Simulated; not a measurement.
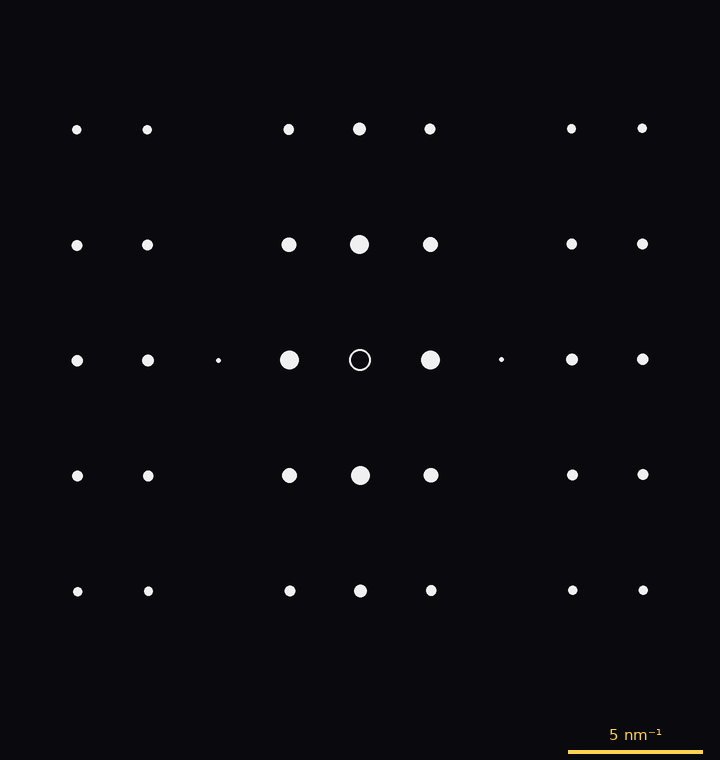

The pattern is a kinematic simulation for 120 kV electrons (no multiple scattering; isotropic B = 0.3 Å²).

It belongs to InSb, space group F-43m (No. 216), a = 6.535 Å. Structure: a calculation's input that goes back to an entry of the Crystallography Open Database (an earlier step may have relaxed or displaced it).

```json
{"atom": "In", "site": "4a", "symmetry": "-43m", "x": "0.0000", "y": "0.0000", "z": "0.0000"}
{"atom": "Sb", "site": "4c", "symmetry": "-43m", "x": "0.2500", "y": "0.7500", "z": "0.7500"}
```

Question: Measure the pattern against the scale bar and name the zone.

Answer: The spots form a rectangular net whose two shortest vectors correspond to d = 3.77 Å and 2.31 Å, 90.0° apart. They index as -1 1 1 and 0 -2 2, so the zone axis is [211] (or an equivalent direction of <211>).

Timing: the PBE single point behind this (2 atoms in its input) took 3.3 s of wall time on 4 threads of Intel Xeon at 2.5 GHz (Skylake/Cascade Lake), with a peak memory of 0.37 GiB. The host was shared, so the time is rough. The program was a development build.
